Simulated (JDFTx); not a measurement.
# A series of single points on TiAl

System: TiAl (2 atoms in the cell).
Method: Kohn-Sham DFT of a periodic cell, PBE, PseudoDojo-SR-PBE-0.5-standard, no spin polarisation (JDFTx 1.7.0 (patched build)).

The 7 runs differ only in the geometry, by an even scaling of the cell at fixed fractional positions. The structure derives from a Materials Project entry.

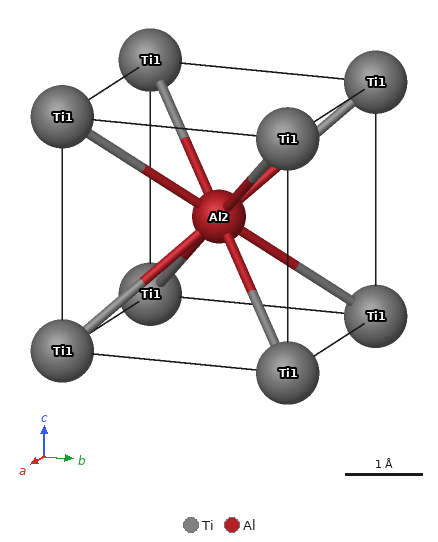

Figure 1. The structure of run 4 (ball-and-stick view of the cell of the calculation, seen slightly off an axis; atoms are numbered from 1 in the order of the input).

### Input of run 4
```
lattice \
    6.0075602927     0.0000000000     0.0000000000 \
    0.0000000000     6.0075602927     0.0000000000 \
    0.0000000000     0.0000000000     6.0075602927
coords-type Lattice
ion Ti     0.0000000000     0.0000000000     0.0000000000 1
ion Al     0.5000000000     0.5000000000     0.5000000000 1

ion-species pseudo/Ti.upf
ion-species pseudo/Al.upf
elec-cutoff 42
elec-ex-corr gga-PBE
kpoint-folding 8 8 8
elec-smearing Fermi 0.0018374661
elec-n-bands 13
electronic-SCF nIterations 100 energyDiffThreshold 1e-08
electronic-minimize nIterations 30 energyDiffThreshold 1e-7
forces-output-coords Cartesian

dump-name run.$VAR
dump End Ecomponents EigStats BandEigs Kpoints Forces Stress
```

Command:
```bash
jdftx -c 1 -i TiAl.in -o TiAl.out
```

Lattice vectors (Å) and fractional positions of run 4:
```
   3.179064    0.000000    0.000000
   0.000000    3.179064    0.000000
   0.000000    0.000000    3.179064
Ti  0.000000  0.000000  0.000000
Al  0.500000  0.500000  0.500000
```

Run 3 differs from it as follows:
```diff
-    6.0075602927     0.0000000000     0.0000000000 \
-    0.0000000000     6.0075602927     0.0000000000 \
-    0.0000000000     0.0000000000     6.0075602927
+    5.9672398812     0.0000000000     0.0000000000 \
+    0.0000000000     5.9672398812     0.0000000000 \
+    0.0000000000     0.0000000000     5.9672398812
```

### Results, with one run withheld

```csv
run,volume per atom (Å³),"free energy per atom, from the lowest run given (meV)",pressure (GPa)
1,15.101,27.69,8.75
2,15.422,13.03,5.83
3,15.743,?,?
4,16.065,0.00,0.97
5,16.386,0.63,−1.40
6,16.707,5.43,−3.38
7,17.028,14.00,−5.17
```

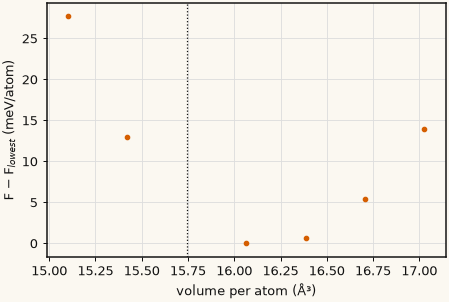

Figure 2. Free energy per atom of the runs given; the dotted line marks run 3.

What should run 3 give?

A cubic polynomial in V^(−2/3) (the Birch–Murnaghan form), fitted to the 6 runs given, misses them by under 0.01 meV per atom. With x = V^(−2/3) − 0.15688 Å⁻², it reads F = −0.1245 + 567.14 x + 5.1838e+05 x² − 43495 x³ (meV per atom). At run 3 it gives 3.98 meV per atom, and the run itself gives 3.97. The slope of the fit gives a pressure −dF/dV of 3.21 GPa there, and the run prints 3.21 GPa. The fit has its minimum at 16.178 Å³ per atom, where V d²F/dV² gives 112 GPa: the bulk modulus at this level, since symmetry fixes the shape and the positions.

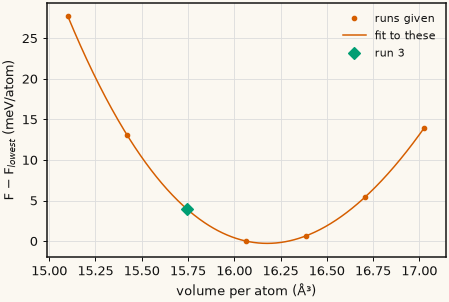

Figure 3. The fit and the withheld run.

### Some lines of the output (run 3)
```
[...]
unit cell volume = 212.481
     Etot =      -60.4226586045618603
        F =      -60.4234791557442890
	HOMO-LUMO gap: +0.001609
	Optical gap  : +0.015670 at state 8 ( [ +0.000000 +0.125000 +0.500000 ] spin 0 )
```

Timing: 7 timed runs behind this (PBE equation of state; inputs of 2 atoms) took 36 to 41 s of wall time each (median 38 s), on one thread of Arm Neoverse V2. The hosts were shared, so the times are rough.
